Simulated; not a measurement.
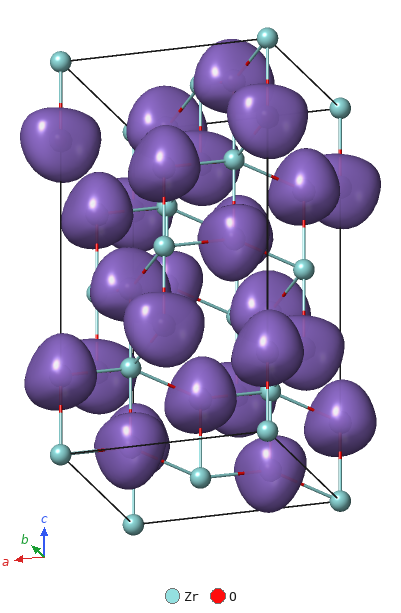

The picture shows: ZrO$_{2}$. Isosurface of the electron localisation function at 0.6 (purple), seen at an oblique angle. Only the valence region is drawn (cores and ρ < 0.01 e/Å³ removed). Sticks mark near contacts.

Space group Fddd; a structure from a database of computed crystals, not necessarily the ambient phase; changed on purpose from its base cell (strain -0.0200 x Voigt [0, 0, 0, 0, 0, 1], atoms carried along).

Level of theory: DFT LDA, scalar-relativistic, plane waves, PAW.

Core electrons are frozen (PAW), and the valence fields are smoothed inside the atomic spheres.

```
CELL_PARAMETERS angstrom
3.93102 3.93102 0.00000
-4.01043 4.01043 0.00000
0.00000 0.00000 10.57967
ATOMIC_POSITIONS crystal
Zr 0.00000 0.00000 0.00000
Zr 0.00000 0.50000 0.50000
Zr 0.50000 0.50000 0.00000
Zr 0.50000 0.00000 0.50000
Zr 0.25000 0.25000 0.25000
Zr 0.25000 0.75000 0.75000
Zr 0.75000 0.75000 0.25000
Zr 0.75000 0.25000 0.75000
O 0.00000 0.50000 0.29863
O 0.00000 0.00000 0.79863
O 0.50000 0.00000 0.29863
O 0.50000 0.50000 0.79863
O 0.00000 0.00000 0.20137
O 0.00000 0.50000 0.70137
O 0.50000 0.50000 0.20137
O 0.50000 0.00000 0.70137
O 0.25000 0.25000 0.45137
O 0.25000 0.75000 0.95137
O 0.75000 0.75000 0.45137
O 0.75000 0.25000 0.95137
O 0.25000 0.25000 0.04863
O 0.25000 0.75000 0.54863
O 0.75000 0.75000 0.04863
O 0.75000 0.25000 0.54863
```

Q: Describe the localisation domains.

A: The surface consists of 16 regions wrapped around O (the valence shell of each), counted in one cell of 24 atoms. Regions shared between cells count once. Profiles from the grid: Zr–O (2.05 Å): the ELF peaks at about 0.80 in the valence shell of O, 0.6 Å from its nucleus, and drops to about 0.25 between the two atoms: no localised pair shows between them. Zr–O (2.13 Å): the ELF peaks at about 0.80 in the valence shell of O, 0.6 Å from its nucleus, and drops to about 0.20 between the two atoms; no localised pair shows between them.

Q: Metal or insulator at this level of theory?

A: It is gapped, with a Kohn–Sham gap of 3.9 eV on the k-point mesh, an upper bound to the gap of this method.

Cost: the LDA single point behind this (6 atoms in its input) needed 43 s of wall time on one thread of Intel Xeon at 2.5 GHz (Skylake/Cascade Lake), with a peak memory of 0.48 GiB. Command: `dft run input.yaml --threads 1 --pin off --max-ram 2560MiB --backend cpu --events-out ev --progress --plain --runs-dir out`. The host was shared, and the program was a development build.
